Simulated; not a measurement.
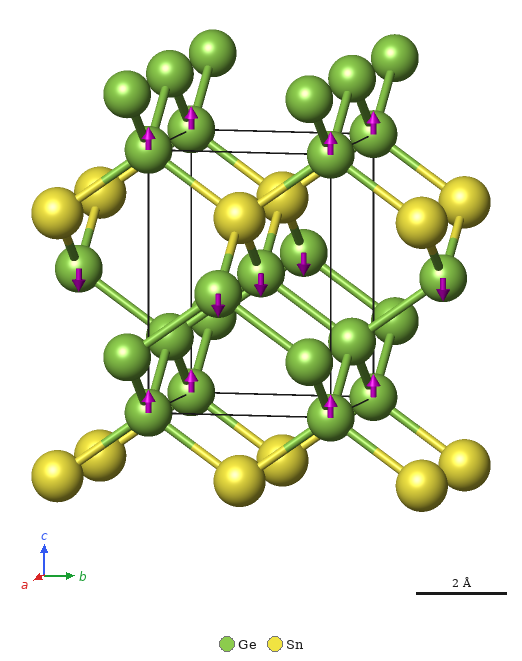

A relaxation of solid SnGe₃ (set up in P-4m2). The starting structure is drawn; purple arrows show the displacements (the part carried along by the change of the cell is left out), magnified 5 times.

A ball-and-stick model of the cell of the calculation, seen slightly off an axis.

Case: 3 of 4 Sn sites taken by Ge, cell and atoms relaxed.

Method: DFT PBEsol, scalar-relativistic, plane waves, PAW. (plane-wave cutoff 420 eV; k-point mesh 10 × 10 × 8; occupations gaussian; smearing width 0.1 eV; no spin polarisation; cell and atoms relaxed; force threshold 0.015 eV/Å; at most 60 steps)

> Atoms of which element are displaced furthest, and by how much?

Germanium: up to 0.10 Å, against 0.00 Å for tin.

> What happened in the run?

After 4 accepted moves (5 points after the start) the energy has fallen by 34.1 meV per atom. The largest force component goes from 1.3 to 0.0058 eV/Å. Pressure: 0.93 GPa at the start and −0.06 GPa at the end. The SCF was repeated once at an unchanged geometry on a basis and grid sized afresh for the cell, which shifted the energy by less than 0.05 meV per atom at most. The largest moves relative to the cell, 0.10 Å, are those of Ge atoms. Sn stays in place. The volume changes by +0.6 %, with a = b 4.166 → 4.168 Å (0.0 %), c 5.892 → 5.921 Å (+0.5 %). Among the contacts that change: Ge–Sn 2.551 → 2.618 Å, Ge–Ge 2.551 → 2.497 Å. Bond angles that change, for instance: Sn–Ge–Sn 109.5° → 105.5°, Ge–Sn–Ge 109.5° → 105.5°, Ge–Ge–Ge 109.5° → 113.1°. The space group stays P-4m2 (No. 115).

Cost: the PBEsol cell relaxation behind this (4 atoms in its input) took 4 min of wall time on one thread of Arm Neoverse V1, with a peak memory of 0.54 GiB. Launch command: `dft run input.yaml --threads 1 --pin off --max-ram 2560MiB --backend cpu --events-out ev --progress --plain --runs-dir out`. The host was shared, and the program was a development build.
